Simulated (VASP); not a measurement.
**HfO2: band-structure run (part 2 of 2)**

HfO2 (Pnma, 12 atoms in the cell); Kohn-Sham DFT of a periodic cell, BLYP, VASP PAW PBE potentials, recommended, no spin polarisation (VASP 6.6.1); cutoff 520 eV, 5×8×4 k-mesh, fermi-dirac of 0.05 eV. The structure derives from a Materials Project entry.

Geometry of the input (Å; fractional positions):
```
5.5564  0.0000  0.0000
0.0000  3.3336  0.0000
0.0000  0.0000  6.5050
Hf 0.7487  0.7500  0.6079
Hf 0.2513  0.2500  0.3921
Hf 0.2487  0.7500  0.8921
Hf 0.7513  0.2500  0.1079
O  0.6395  0.2500  0.4234
O  0.3605  0.7500  0.5766
O  0.1395  0.2500  0.0766
O  0.8605  0.7500  0.9234
O  0.5208  0.2500  0.8415
O  0.4792  0.7500  0.1585
O  0.0208  0.2500  0.6585
O  0.9792  0.7500  0.3415
```

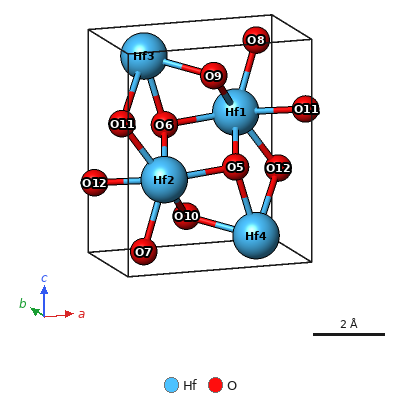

The structure as given in the input (ball-and-stick view of the cell of the calculation, seen slightly off an axis; atoms are numbered from 1 in the order of the input).

Parts of OUTCAR, continued
```
 Free energy of the ion-electron system (eV)
  ---------------------------------------------------
  ext. energy  EPLUGINS =         0.00000000
  ---------------------------------------------------
  free energy    TOTEN  =      -114.53829986 eV

  energy without entropy =     -114.53829986  energy(sigma->0) =     -114.53829986

 E-fermi :   6.1723     XC(G=0): -11.8726     alpha+bet :-13.8303

 val. band max:        5.1209350241   @ k =   0.0000   0.0000   0.0000
 cond. band min:       8.6397537006   @ k =   0.0000   0.0000   0.0000
 fundamental gap:      3.5188186765
 Fermi energy:         6.1722642534

 k-point     1 :       0.0000    0.0000    0.0000
  band No.  band energies     occupation
      1     -24.7366      2.00000
      2     -24.5918      2.00000
      3     -24.5358      2.00000
      4     -24.4346      2.00000
      5     -24.3605      2.00000
      6     -24.3000      2.00000
      7     -24.2916      2.00000
      8     -24.2215      2.00000
      9     -24.2041      2.00000
     10     -24.2010      2.00000
     11     -24.1921      2.00000
     12     -24.1676      2.00000
     13     -13.5491      2.00000
     14     -11.9274      2.00000
     15     -11.8753      2.00000
     16     -11.3699      2.00000
     17     -11.0562      2.00000
     18     -11.0500      2.00000
     19     -10.9820      2.00000
     20     -10.7811      2.00000
     21       0.0196      2.00000
     22       0.0897      2.00000
     23       0.5339      2.00000
     24       0.6447      2.00000
     25       0.7899      2.00000
     26       1.1999      2.00000
     27       1.2098      2.00000
     28       1.2535      2.00000
     29       1.5742      2.00000
     30       1.8064      2.00000
     31       1.8108      2.00000
     32       2.0015      2.00000
     33       2.5632      2.00000
     34       2.6960      2.00000
     35       2.7078      2.00000
     36       3.1618      2.00000
     37       3.2791      2.00000
     38       3.5562      2.00000
     39       3.8780      2.00000
     40       4.2748      2.00000
     41       4.3165      2.00000
     42       4.7866      2.00000
     43       5.0715      2.00000
     44       5.1209      2.00000
     45       8.6398      0.00000
     46       9.5648      0.00000
     47       9.6361      0.00000
     48      10.0713      0.00000
     49      10.8257      0.00000
     50      11.0220      0.00000
     51      11.8912      0.00000
     52      11.9325      0.00000

 k-point     2 :       0.2000    0.0000    0.0000
  band No.  band energies     occupation
      1     -24.6995      2.00000
      2     -24.6487      2.00000
      3     -24.5852      2.00000
      4     -24.3656      2.00000
      5     -24.3078      2.00000
      6     -24.2902      2.00000
      7     -24.2830      2.00000
      8     -24.2246      2.00000
      9     -24.2191      2.00000
     10     -24.2135      2.00000
     11     -24.2093      2.00000
     12     -24.1948      2.00000
     13     -13.3934      2.00000
     14     -12.0926      2.00000
     15     -11.7833      2.00000
     16     -11.3577      2.00000
     17     -11.1482      2.00000
     18     -11.1411      2.00000
     19     -10.9235      2.00000
     20     -10.7735      2.00000
     21      -0.0529      2.00000
     22       0.2270      2.00000
     23       0.3454      2.00000
     24       0.5242      2.00000
     25       0.7672      2.00000
     26       0.9987      2.00000
     27       1.0432      2.00000
     28       1.2354      2.00000
     29       1.7616      2.00000
     30       1.9262      2.00000
     31       1.9483      2.00000
     32       2.1380      2.00000
     33       2.2974      2.00000
     34       2.8197      2.00000
     35       3.1280      2.00000
     36       3.2184      2.00000
     37       3.3785      2.00000
     38       3.6146      2.00000
     39       3.6557      2.00000
     40       4.3294      2.00000
     41       4.4529      2.00000
     42       4.4619      2.00000
     43       4.9446      2.00000
     44       5.0654      2.00000
     45       8.8593      0.00000
     46       9.6241      0.00000
     47      10.0578      0.00000
     48      10.1505      0.00000
     49      10.8096      0.00000
     50      11.0458      0.00000
     51      11.5353      0.00000
     52      11.7934      0.00000

 k-point     3 :       0.4000    0.0000    0.0000
  band No.  band energies     occupation
      1     -24.7005      2.00000
      2     -24.6941      2.00000
      3     -24.5316      2.00000
      4     -24.3695      2.00000
      5     -24.2855      2.00000
      6     -24.2626      2.00000
      7     -24.2613      2.00000
      8     -24.2606      2.00000
      9     -24.2365      2.00000
     10     -24.2330      2.00000
     11     -24.2108      2.00000
     12     -24.2020      2.00000
     13     -12.9850      2.00000
     14     -12.4834      2.00000
     15     -11.6136      2.00000
     16     -11.3987      2.00000
     17     -11.2851      2.00000
     18     -11.2361      2.00000
     19     -10.8524      2.00000
     20     -10.7943      2.00000
     21      -0.0187      2.00000
     22       0.1611      2.00000
     23       0.1938      2.00000
     24       0.2003      2.00000
     25       0.7429      2.00000
     26       0.8174      2.00000
     27       1.1816      2.00000
     28       1.3735      2.00000
     29       1.8326      2.00000
     30       1.8863      2.00000
     31       1.9350      2.00000
     32       1.9504      2.00000
     33       2.7565      2.00000
     34       3.1377      2.00000
     35       3.1598      2.00000
     36       3.3061      2.00000
     37       3.4286      2.00000
     38       3.5828      2.00000
     39       4.0279      2.00000
     40       4.0384      2.00000
     41       4.2621      2.00000
     42       4.5721      2.00000
     43       4.6673      2.00000
     44       4.8979      2.00000
     45       9.2643      0.00000
     46       9.5780      0.00000
     47      10.3915      0.00000
     48      10.7339      0.00000
     49      10.7542      0.00000
     50      10.8260      0.00000
     51      11.2384      0.00000
     52      11.5331      0.00000

 k-point     4 :       0.0000    0.1250    0.0000
  band No.  band energies     occupation
      1     -24.7134      2.00000
      2     -24.5717      2.00000
      3     -24.5246      2.00000
      4     -24.4184      2.00000
      5     -24.3663      2.00000
      6     -24.3478      2.00000
      7     -24.3128      2.00000
      8     -24.2761      2.00000
      9     -24.2463      2.00000
     10     -24.2462      2.00000
     11     -24.2060      2.00000
     12     -24.1701      2.00000
     13     -13.3843      2.00000
     14     -11.8748      2.00000
     15     -11.8333      2.00000
     16     -11.4065      2.00000
     17     -11.0904      2.00000
     18     -11.0170      2.00000
     19     -11.0080      2.00000
     20     -10.8427      2.00000
     21      -0.0512      2.00000
     22       0.2487      2.00000
     23       0.2606      2.00000
     24       0.3798      2.00000
     25       0.5638      2.00000
     26       1.2387      2.00000
     27       1.4565      2.00000
     28       1.4927      2.00000
     29       1.6101      2.00000
     30       1.8665      2.00000
     31       1.9221      2.00000
     32       2.2151      2.00000
     33       2.2210      2.00000
     34       2.5928      2.00000
     35       2.8563      2.00000
     36       3.2643      2.00000
     37       3.4015      2.00000
     38       3.7200      2.00000
     39       3.9365      2.00000
     40       4.1631      2.00000
     41       4.2949      2.00000
     42       4.6661      2.00000
     43       4.6687      2.00000
     44       4.9757      2.00000
     45       8.7159      0.00000
     46       9.6189      0.00000
     47       9.7470      0.00000
     48      10.4927      0.00000
     49      10.9791      0.00000
     50      11.0981      0.00000
     51      11.3964      0.00000
     52      11.8377      0.00000

 k-point     5 :       0.2000    0.1250    0.0000
  band No.  band energies     occupation
      1     -24.6799      2.00000
      2     -24.6266      2.00000
      3     -24.5747      2.00000
      4     -24.3668      2.00000
      5     -24.3267      2.00000
      6     -24.3106      2.00000
      7     -24.3055      2.00000
      8     -24.2709      2.00000
      9     -24.2663      2.00000
     10     -24.2567      2.00000
     11     -24.2157      2.00000
     12     -24.2023      2.00000
     13     -13.2387      2.00000
     14     -12.0360      2.00000
     15     -11.7294      2.00000
     16     -11.3942      2.00000
     17     -11.1688      2.00000
     18     -11.1100      2.00000
     19     -10.9626      2.00000
     20     -10.8340      2.00000
     21      -0.0004      2.00000
     22       0.0469      2.00000
     23       0.1195      2.00000
     24       0.5024      2.00000
     25       0.5111      2.00000
     26       1.1802      2.00000
     27       1.2135      2.00000
     28       1.2889      2.00000
     29       1.8212      2.00000
     30       1.9001      2.00000
     31       2.0470      2.00000
     32       2.2317      2.00000
     33       2.3697      2.00000
     34       2.7935      2.00000
     35       3.0285      2.00000
     36       3.2997      2.00000
     37       3.6174      2.00000
     38       3.6261      2.00000
     39       3.8321      2.00000
     40       4.0461      2.00000
     41       4.2323      2.00000
     42       4.2941      2.00000
     43       4.9250      2.00000
     44       4.9858      2.00000
     45       8.9482      0.00000
     46       9.7248      0.00000
     47      10.0937      0.00000
     48      10.4844      0.00000
     49      10.9676      0.00000
     50      11.1316      0.00000
     51      11.2176      0.00000
     52      11.4421      0.00000

 [... the levels of 18 k-points are left out ...]

 k-point    24 :       0.4000    0.2500    0.2500
  band No.  band energies     occupation
      1     -24.6355      2.00000
      2     -24.6135      2.00000
      3     -24.5638      2.00000
      4     -24.5036      2.00000
      5     -24.4116      2.00000
      6     -24.3692      2.00000
      7     -24.3474      2.00000
      8     -24.3115      2.00000
      9     -24.2791      2.00000
     10     -24.2685      2.00000
     11     -24.2444      2.00000
     12     -24.2345      2.00000
     13     -12.4220      2.00000
     14     -12.1115      2.00000
     15     -11.6827      2.00000
     16     -11.5567      2.00000
     17     -11.2310      2.00000
     18     -11.1907      2.00000
     19     -11.0043      2.00000
     20     -10.9844      2.00000
     21      -0.4712      2.00000
     22      -0.3225      2.00000
     23       0.1054      2.00000
     24       0.3899      2.00000
     25       0.8101      2.00000
     26       0.9601      2.00000
     27       1.0804      2.00000
     28       1.4020      2.00000
     29       1.6292      2.00000
     30       1.7380      2.00000
     31       2.1901      2.00000
     32       2.4109      2.00000
     33       2.7409      2.00000
     34       2.8895      2.00000
     35       3.0126      2.00000
     36       3.1694      2.00000
     37       3.6351      2.00000
     38       3.7507      2.00000
     39       3.9927      2.00000
     40       4.1172      2.00000
     41       4.3466      2.00000
     42       4.4286      2.00000
     43       4.6640      2.00000
     44       4.9394      2.00000
     45       9.8858      0.00000
     46      10.0499      0.00000
     47      10.5351      0.00000
     48      10.7536      0.00000
     49      10.9106      0.00000
     50      11.1543      0.00000
     51      11.2895      0.00000
     52      11.5598      0.00000

 [... further k-points ...]

------------------------ aborting loop because EDIFF is reached ----------------------------------------

  FORCE on cell =-STRESS in cart. coord.  units (eV):
  Direction    XX          YY          ZZ          XY          YZ          ZX
  --------------------------------------------------------------------------------------
  -------------------------------------------------------------------------------------
  Total        6.1983796      6.0410908      6.1017187     -0.0000000      0.0000000      0.0000000
  in kB       82.4205625     80.3290763     81.1352513     -0.0000000      0.0000000      0.0000000
  external PRESSURE =      81.2949634 kB  Pullay stress =       0.0000000 kB

 VOLUME and BASIS-vectors are now :
 -----------------------------------------------------------------------------
  energy-cutoff  :      520.00
  volume of cell :      120.49
      direct lattice vectors                 reciprocal lattice vectors
     5.556395000  0.000000000  0.000000000     0.179972806  0.000000000  0.000000000
     0.000000000  3.333597000  0.000000000     0.000000000  0.299976272  0.000000000
     0.000000000  0.000000000  6.504995000     0.000000000  0.000000000  0.153728020

 POSITION                                       TOTAL-FORCE (eV/Angst)
 -----------------------------------------------------------------------------------
      4.15997      2.50020      3.95420        -0.004142     -0.000000      0.042604
      1.39642      0.83340      2.55080         0.004142      0.000000     -0.042604
      1.38178      2.50020      5.80329        -0.004142     -0.000000     -0.042604
      4.17462      0.83340      0.70170         0.004142      0.000000      0.042604
      3.55331      0.83340      2.75421         0.001981     -0.000000     -0.020670
      2.00309      2.50020      3.75078        -0.001981     -0.000000      0.020670
      0.77511      0.83340      0.49828         0.001981      0.000000      0.020670
      4.78128      2.50020      6.00671        -0.001981     -0.000000     -0.020670
      2.89374      0.83340      5.47365         0.014680     -0.000000     -0.032834
      2.66266      2.50020      1.03135        -0.014680      0.000000      0.032834
      0.11554      0.83340      4.28384         0.014680      0.000000      0.032834
      5.44086      2.50020      2.22115        -0.014680      0.000000     -0.032834
 -----------------------------------------------------------------------------------
    total drift:                                0.000000      0.000000      0.000000

  FREE ENERGIE OF THE ION-ELECTRON SYSTEM (eV)
  ---------------------------------------------------
  free  energy   TOTEN  =      -114.5382998576 eV

  energy  without entropy=     -114.5382998575  energy(sigma->0) =     -114.53829986
```

CONTCAR
```
HfO2
   1.00000000000000
     5.5563950000000002    0.0000000000000000    0.0000000000000000
     0.0000000000000000    3.3335970000000001    0.0000000000000000
     0.0000000000000000    0.0000000000000000    6.5049950000000001
  Hf              O
     4     8
Direct
     0.7486820000000023    0.7500000000000000    0.6078710000000029
     0.2513179999999977    0.2500000000000000    0.3921289999999971
     0.2486820000000023    0.7500000000000000    0.8921289999999971
     0.7513179999999977    0.2500000000000000    0.1078710000000029
     0.6394990000000007    0.2500000000000000    0.4234000000000009
     0.3605009999999993    0.7500000000000000    0.5765999999999991
     0.1394990000000007    0.2500000000000000    0.0765999999999991
     0.8605009999999993    0.7500000000000000    0.9234000000000009
     0.5207940000000022    0.2500000000000000    0.8414530000000013
     0.4792059999999978    0.7500000000000000    0.1585469999999987
     0.0207940000000022    0.2500000000000000    0.6585469999999987
     0.9792059999999978    0.7500000000000000    0.3414530000000013

  0.00000000E+00  0.00000000E+00  0.00000000E+00
  0.00000000E+00  0.00000000E+00  0.00000000E+00
  0.00000000E+00  0.00000000E+00  0.00000000E+00
  0.00000000E+00  0.00000000E+00  0.00000000E+00
  0.00000000E+00  0.00000000E+00  0.00000000E+00
  0.00000000E+00  0.00000000E+00  0.00000000E+00
  0.00000000E+00  0.00000000E+00  0.00000000E+00
  0.00000000E+00  0.00000000E+00  0.00000000E+00
  0.00000000E+00  0.00000000E+00  0.00000000E+00
  0.00000000E+00  0.00000000E+00  0.00000000E+00
  0.00000000E+00  0.00000000E+00  0.00000000E+00
  0.00000000E+00  0.00000000E+00  0.00000000E+00
```

Key numbers

- outcome: converged
- space group (tolerance 0.01 Å): Pnma (62)
- electrons treated: 88
- free energy: −114.5383 eV
- Fermi energy of the self-consistent step: 6.172 eV
- gap on the k-point mesh: 3.52 eV
- gap on the band path: 3.52 eV
- pressure: 8.13 GPa
- largest force (length of the vector): 0.043 eV/Å

Spin–orbit coupling is left out, which matters for Hf. The cell is under a pressure of 8.1 GPa at this level, so it is not at its volume of zero pressure.

Hardware: one MPI rank of Intel Xeon 6975P-C (Granite Rapids).
